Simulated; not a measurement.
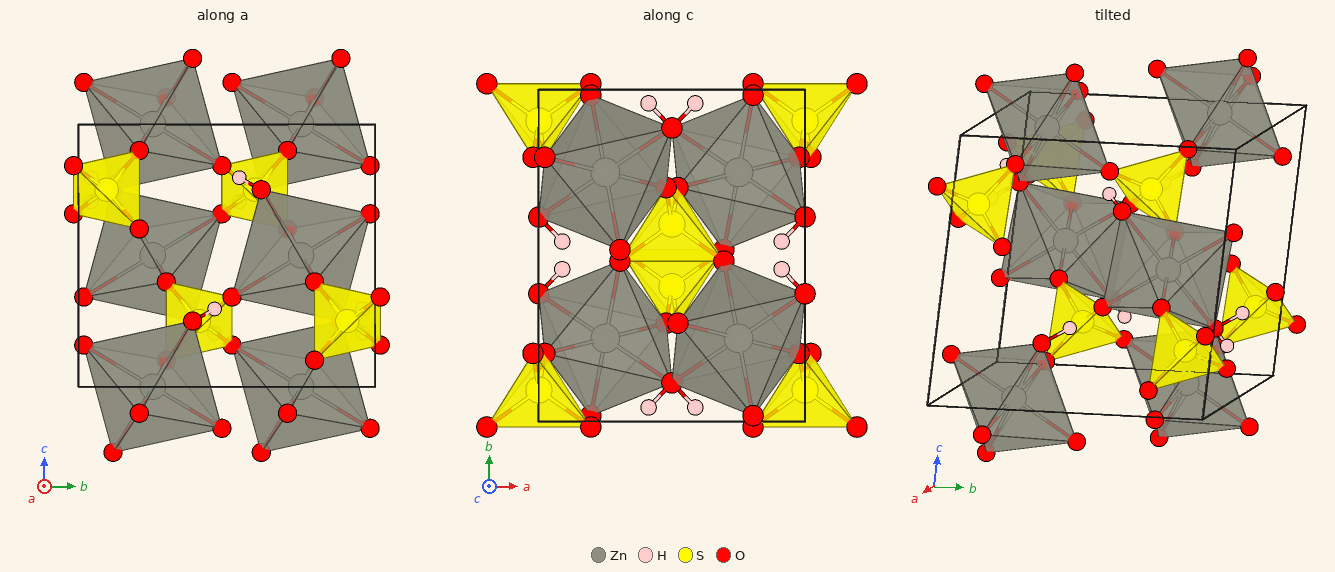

Crystal structure, polyhedral style, seen along the a axis, along the c axis and slightly off an axis. Atoms at the boundary of the conventional unit cell (the box) are drawn once for each face, edge or corner they touch. A few atoms beyond the faces are included.

The box has a = 6.902 Å, b = 7.777 Å, c = 7.622 Å, α = 90.00°, β = 115.34°, γ = 90.00°.

Bonds shown: H–O up to 1.27 Å, O–S up to 1.98 Å, O–Zn up to 2.44 Å (cut-off distances).

The composition is ZnH2SO5.

To which lattice type does it belong?

Answer. Base-centred monoclinic.

What lies around Zn?

Answer. Six O in a distorted octahedral arrangement at about 2.1 to 2.2 Å.

What is the topology of the bonding, in broad terms?

Answer. The bonds build a three-dimensional framework.

How do the coordination polyhedra connect to each other, and what are they?

Answer. The polyhedra are SO4 tetrahedra and ZnO6 octahedra; they share corners.

It derives from a structure listed in the Materials Project. Earlier steps of the study may have refined or changed the cell and positions. A calculation with the program used it as input.

At this level of theory the cell isn't at rest (stretched, at -5 GPa), so its distances can differ from those at equilibrium, the more so the softer the solid.

Time and hardware: the run behind this (18 atoms in its input) took 77 s of wall time on one thread of Arm Neoverse V1. Command: `dft run input.yaml --threads 1 --pin off --max-ram 2560MiB --backend cpu --events-out ev --progress --plain --runs-dir out`. The host was shared with other jobs. The program was a development build.
